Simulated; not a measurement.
## Hf₂S: a failed or faulty run and its cure

System: Hf₂S (P1, 6 atoms in the cell).
Method of run 1: DFT r2SCAN, scalar-relativistic, plane waves, PAW, no spin polarisation.

The structure derives from a Materials Project entry. The run did not end well. Text and figures count atoms from 1; the logs count them from 0 in places.

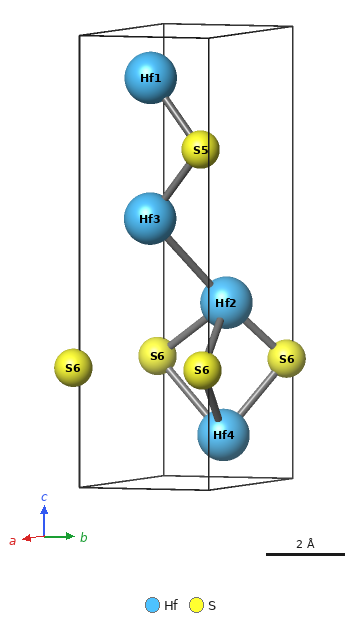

**Figure 1.** The input geometry (ball-and-stick view of the cell of the calculation, seen at an oblique angle; atoms are numbered from 1 in the order of the input). An atom can appear more than once, as a periodic image.

**Input, run 1**
```yaml
crystal:
  lattice:
    - [3.3742737662, 0.0, 0.0]
    - [-1.6871368831, 2.9222068008, 0.0]
    - [0.0, 0.0, 11.71740703]
  atoms:
    - { symbol: Hf, position: [0.6778988706, 0.3414937414, 0.8998521734] }
    - { symbol: Hf, position: [0.275108346, 0.6651409164, 0.3939319152] }
    - { symbol: Hf, position: [0.7586061123, 0.389519775, 0.5909444488] }
    - { symbol: Hf, position: [0.3187982843, 0.671156299, 0.1024850446] }
    - { symbol: S, position: [-0.1487416896, -0.1593158223, 0.7488287696] }
    - { symbol: S, position: [-0.0162067437, -0.0583366406, 0.2641724761] }
basis:
  ecutwfc: 500
kpoints:
  mp_grid: { grid: [6, 6, 2] }
hamiltonian:
  xc: r2scan
scf:
  occupations: { method: gaussian, width: 0.1 }
output:
  forces: true
  stress: true
  eigenvalues: true
relax:
  adjacent_minimum: "off"
  f_tol: 0.005
  max_steps: 3
  cell: { stress_tol: 0.05 }
```

Launched with:
```bash
dft run input.yaml --threads 1 --pin off --max-ram 2560MiB --backend cpu --events-out ev --progress --plain --runs-dir out
```

Hardware: 1 thread of Intel Xeon (Granite Rapids), 32 GiB of memory available, shared host.

**Output, shortened to warnings, some set-up lines, iterations and results (run 1)**
```
Error: variable-cell relaxation did not converge after 3 steps: max|allowed force component| = 5.40e-1 eV/Å (threshold 5.0e-3), largest principal stress residual = 2.08e0 GPa on the free part of the cell (threshold 5.0e-2). Raise `relax.max_steps` over both its present limit and 3, loosen the thresholds, or start from a cell closer to the target (`relax.cell.p_target` or …
Basis set: ecut = 500 eV, 2923 PW (Γ), exchange–correlation on 100×100×360 points (64 copies of the dense FFT grid, shifted against one another)
Symmetry: 1 space group operations
k-points: 40 of 72 (time reversal used)
Initial density: superposition of atomic densities (neutral atoms: chi_scale 0, normalization atom), corrected by the library's trained network
[...]
SCF iter   1: F=—  HF=-64748.604708 eV  |F-HF|=—  |Δ(HF+E_count)|=         —  Δρ=1.00e-2  dr2=1.26e-1  dr2_τ=1.25e-1  ethr=1.77e-3  ⟨swp⟩=5.0  Hψ=9141  notcnv=0  defer=7
SCF iter   2: F=—  HF=-64748.701456 eV  |F-HF|=—  |Δ(HF+E_count)|=   9.67e-2  Δρ=6.04e-3  dr2=5.01e-2  dr2_τ=4.52e-3  ethr=1.08e-4  ⟨swp⟩=2.0  Hψ=5838  notcnv=0  defer=202
SCF iter   3: F=—  HF=-64748.701880 eV  |F-HF|=—  |Δ(HF+E_count)|=   4.24e-4  Δρ=4.51e-3  dr2=3.22e-2  dr2_τ=7.47e-4  ethr=4.32e-5  ⟨swp⟩=2.0  Hψ=3438  notcnv=0  defer=202
SCF iter   4: F=—  HF=-64748.705272 eV  |F-HF|=—  |Δ(HF+E_count)|=   3.39e-3  Δρ=1.55e-3  dr2=6.32e-3  dr2_τ=1.91e-4  ethr=2.78e-5  ⟨swp⟩=2.0  Hψ=3754  notcnv=0  defer=202
SCF iter   5: F=—  HF=-64748.705324 eV  |F-HF|=—  |Δ(HF+E_count)|=   5.17e-5  Δρ=4.35e-4  dr2=9.56e-4  dr2_τ=1.46e-5  ethr=5.44e-6  ⟨swp⟩=2.0  Hψ=3387  notcnv=0  defer=202
[... 32 lines ...]
SCF iter  14: F=—  HF=-64750.844128 eV  |F-HF|=—  |Δ(HF+E_count)|=   1.88e-9  Δρ=5.00e-7  dr2=4.76e-10  dr2_τ=2.13e-11  ethr=2.47e-12  ⟨swp⟩=2.0  Hψ=4981  notcnv=0  defer=10
SCF iter  15: F=—  HF=-64750.844128 eV  |F-HF|=—  |Δ(HF+E_count)|=  1.75e-10  Δρ=2.19e-7  dr2=1.48e-10  dr2_τ=8.64e-12  ethr=1.00e-12  ⟨swp⟩=2.0  Hψ=4894  notcnv=0  defer=10
SCF iter  16: F=-64750.844128 eV  HF=-64750.844128 eV  |F-HF|=4.37e-11  |Δ(HF+E_count)|=  1.46e-11  Δρ=1.02e-7  dr2=4.53e-11  dr2_τ=1.19e-12  ethr=1.00e-12  ⟨swp⟩=6.6  …
SCF 3 converged in 16 iterations: F = -64750.844128 eV  dr2 = 4.53e-11
relax step   3: F+E_penalty+E_count = -64750.84412838 eV  Δ(F+E_penalty+E_count) = -4.857e-1 eV  max|allowed force component| = 5.400e-1 eV/Å  Δτ_max = 0.1948 Å  P = +0.569 …
Step failed. What follows is not a result of the run: it is the report of the last solve that finished, which converged after 16 SCF iterations.
Free energy (F): -64750.844128 eV
Harris-Foulkes:  -64750.844128 eV  (|F-HF|=4.37e-11)
Internal energy: -64750.830707 eV  (E = F + TS)
E sigma→0 (E₀):  -64750.837418 eV
Entropy (-TS):   -0.013421 eV (-2.237 meV/atom)
Fermi energy:    18.415961 eV
--- Per-component energies (eV) ---
  E_band       = 0.949108
  E_kinetic    = 1913.102661
  E_local      = -22284.224426  (includes V_loc(G=0)·N_el)
  E_nonlocal   = -4939.603446
  E_hartree    = 10465.891940
  E_xc         = -1319.530226
  E_vxc        = -1364.833267  (∫ρ·V_xc dr)
  E_paw        = -29025.574600  (= ΣΔE_a)
  E_vpaw       = 5678.759489  (= ΣTr[D̂ρ^β])
  E_aug_tail   = -0.000002  (compensation charges beyond the density's cutoff)
  E_vtau       = 65.964089  (kinetic-family band-sum trace: ∫τ·v_τ [+ j·A + Jᵃ·Aᵃ] dr)
  E_ewald      = -19561.959163
  E_core_change = 1.066554  (= ΣΔE_core)
  E_smearing   = -0.013421  (= −TS)
  E_closure    = -0.000000  (closes the sum)
  Σ components = -64750.844128   (vs F -64750.844128, Δ=0.00e0)
--- Forces (eV/Å), atoms counted from 1 ---
  atom   1  Hf    -0.10526827    -0.07300998     0.14761816
  atom   2  Hf     0.14011804    -0.28080544     0.21732409
  atom   3  Hf    -0.34247505    -0.17037881     0.11517930
  atom   4  Hf    -0.10418311    -0.07592071    -0.12301810
  atom   5  S      0.54004560     0.46677108    -0.20810934
  atom   6  S     -0.12823659     0.13334584    -0.14899448
  max |Σ_I F_I| component: 1.97e-6 eV/Å
--- Stress (GPa, compression-positive) ---
        0.080550      -0.982787       1.400319
       -0.982787       1.164180       0.171210
        1.400319       0.171210       0.405217
  P = ⅓ Tr σ = 0.5500 GPa (5.500 kbar)
End of that report.
Error: variable-cell relaxation did not converge after 3 steps: max|allowed force component| = 5.40e-1 eV/Å (threshold 5.0e-3), largest principal stress residual = 2.08e0 GPa on the free part of the cell (threshold 5.0e-2). Raise `relax.max_steps` over both its present limit and 3, loosen the …
```

### What should be changed in this input?

The run did not converge: “variable-cell relaxation did not converge after 3 steps: max|allowed force component| = 5.40e-1 eV/Å (threshold 5.0e-3), largest principal stress residual = 2.08e0 GPa on the free part of the cell (threshold 5.0e-2). Raise `relax.max_steps` over both its present limit and 3, loosen the thresholds, or start from a cell closer to the target (`relax.cell.p_target` or `relax.cell.sigma_target`) …” Its last values aren't those of a finished run.

A run of the same system that converges differs from this input as follows (lines with − go, lines with + come):
```diff
-  max_steps: 3
+  max_steps: 100
```

**Output, shortened to warnings, some set-up lines, iterations and results (run 2)**
```
Basis set: ecut = 500 eV, 2923 PW (Γ), exchange–correlation on 100×100×360 points (64 copies of the dense FFT grid, shifted against one another)
Symmetry: 1 space group operations
k-points: 40 of 72 (time reversal used)
Initial density: superposition of atomic densities (neutral atoms: chi_scale 0, normalization atom), corrected by the library's trained network
[...]
SCF iter   1: F=—  HF=-64748.604708 eV  |F-HF|=—  |Δ(HF+E_count)|=         —  Δρ=1.00e-2  dr2=1.26e-1  dr2_τ=1.25e-1  ethr=1.77e-3  ⟨swp⟩=5.0  Hψ=9141  notcnv=0  defer=7
SCF iter   2: F=—  HF=-64748.701456 eV  |F-HF|=—  |Δ(HF+E_count)|=   9.67e-2  Δρ=6.04e-3  dr2=5.01e-2  dr2_τ=4.52e-3  ethr=1.08e-4  ⟨swp⟩=2.0  Hψ=5838  notcnv=0  defer=202
SCF iter   3: F=—  HF=-64748.701880 eV  |F-HF|=—  |Δ(HF+E_count)|=   4.24e-4  Δρ=4.51e-3  dr2=3.22e-2  dr2_τ=7.47e-4  ethr=4.32e-5  ⟨swp⟩=2.0  Hψ=3438  notcnv=0  defer=202
SCF iter   4: F=—  HF=-64748.705272 eV  |F-HF|=—  |Δ(HF+E_count)|=   3.39e-3  Δρ=1.55e-3  dr2=6.32e-3  dr2_τ=1.91e-4  ethr=2.78e-5  ⟨swp⟩=2.0  Hψ=3754  notcnv=0  defer=202
SCF iter   5: F=—  HF=-64748.705324 eV  |F-HF|=—  |Δ(HF+E_count)|=   5.17e-5  Δρ=4.35e-4  dr2=9.56e-4  dr2_τ=1.46e-5  ethr=5.44e-6  ⟨swp⟩=2.0  Hψ=3387  notcnv=0  defer=202
[... 63 lines ...]
SCF iter   5: F=—  HF=-64750.918746 eV  |F-HF|=—  |Δ(HF+E_count)|=  2.84e-10  Δρ=2.96e-7  dr2=1.49e-10  dr2_τ=3.08e-11  ethr=1.39e-12  ⟨swp⟩=2.0  Hψ=4684  notcnv=0
SCF iter   6: F=—  HF=-64750.918746 eV  |F-HF|=—  |Δ(HF+E_count)|=  2.91e-11  Δρ=1.55e-7  dr2=6.28e-11  dr2_τ=4.01e-12  ethr=1.00e-12  ⟨swp⟩=4.3  Hψ=10171  notcnv=0
SCF iter   7: F=-64750.918746 eV  HF=-64750.918746 eV  |F-HF|=1.46e-11  |Δ(HF+E_count)|=    0.00e0  Δρ=1.14e-7  dr2=1.81e-11  dr2_τ=1.03e-12  ethr=1.00e-12  ⟨swp⟩=4.1  …
SCF 7 converged in 7 iterations: F = -64750.918746 eV  dr2 = 1.81e-11
relax step   7: F+E_penalty+E_count = -64750.91874646 eV  Δ(F+E_penalty+E_count) = -6.436e-5 eV  max|allowed force component| = 5.664e-4 eV/Å  Δτ_max = 0.0000 Å  P = -0.002 …
basis re-selected at this cell: Δ(F+E_penalty+E_count) = -6.436e-5 eV, ΔP = +0.000 GPa vs the last step (what re-selecting the basis moved, of the pressure what is left beyond the Pulay correction that the steps carried, after the strain that the cell walked since its last selection, with what the …
SCF converged after 7 iterations
Free energy (F): -64750.918746 eV
Harris-Foulkes:  -64750.918746 eV  (|F-HF|=1.46e-11)
Internal energy: -64750.905183 eV  (E = F + TS)
E sigma→0 (E₀):  -64750.911965 eV
Entropy (-TS):   -0.013564 eV (-2.261 meV/atom)
Fermi energy:    18.358055 eV
--- Per-component energies (eV) ---
  E_band       = -5.500934
  E_kinetic    = 1912.296753
  E_local      = -22317.489328  (includes V_loc(G=0)·N_el)
  E_nonlocal   = -4939.700710
  E_hartree    = 10479.411532
  E_xc         = -1319.276032
  E_vxc        = -1364.444386  (∫ρ·V_xc dr)
  E_paw        = -29025.415158  (= ΣΔE_a)
  E_vpaw       = 5679.080474  (= ΣTr[D̂ρ^β])
  E_aug_tail   = -0.000002  (compensation charges beyond the density's cutoff)
  E_vtau       = 65.933504  (kinetic-family band-sum trace: ∫τ·v_τ [+ j·A + Jᵃ·Aᵃ] dr)
  E_ewald      = -19541.798793
  E_core_change = 1.066554  (= ΣΔE_core)
  E_smearing   = -0.013564  (= −TS)
  E_closure    = -0.000000  (closes the sum)
  Σ components = -64750.918746   (vs F -64750.918746, Δ=0.00e0)
--- Forces (eV/Å), atoms counted from 1 ---
  atom   1  Hf    -0.00011873    -0.00013427    -0.00001088
  atom   2  Hf    -0.00008532     0.00025720     0.00009498
  atom   3  Hf    -0.00012042    -0.00009731     0.00031468
  atom   4  Hf     0.00003205     0.00023737    -0.00056678
  atom   5  S      0.00020630     0.00008046    -0.00012208
  atom   6  S      0.00008620    -0.00034483     0.00028806
  max |Σ_I F_I| component: 2.01e-6 eV/Å
--- Stress (GPa, compression-positive) ---
        0.003980       0.001926      -0.002195
        0.001926      -0.002455      -0.000455
       -0.002195      -0.000455      -0.008121
  P = ⅓ Tr σ = -0.0022 GPa (-0.022 kbar)
--- Relaxed structure (6 steps of the walk, 6 accepted, 1 SCFs on fresh bases) ---
  F+E_penalty+E_count = -64750.91874646 eV   max|allowed force component| = 5.664e-4 eV/Å   (the final SCF, on the basis selected at the relaxed cell)
  cell:  # Å, volume = 116.2293 Å³
    - [3.3828786251799814, -8.822015444614892e-5, 3.450255001129283e-5]
[...]
```

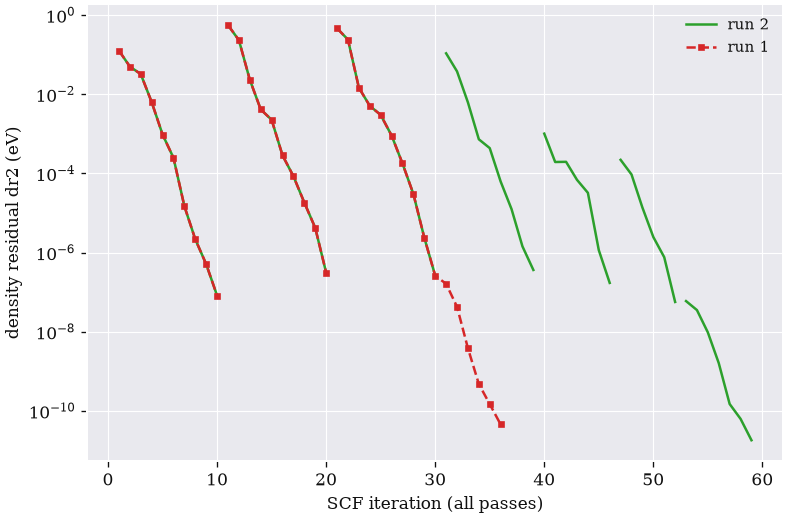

**Figure 2.** Convergence of the two runs: density residual dr2 against the SCF iteration. A break in a curve parts two SCF passes. Run 2 takes 59 iterations in all, and run 1 stops after 36.

**The two runs side by side**

| quantity | run 1 | run 2 |
| --- | --- | --- |
| outcome | not converged | converged |
| free energy per atom (eV) | – | −10791.8198 |
| gap on the mesh (eV) | – | 0.00 |
| pressure (GPa) | – | 0.00 |
| volume per atom (Å³) | – | 19.37 |
| largest force (eV/Å) | – | 0.001 |
| SCF iterations | – | 59 |
| irreducible k-points | – | 40 |
| wall time (shared host) | 2.2 min | 4.5 min |

Notes on run 2: Spin–orbit coupling is left out, which matters for Hf.
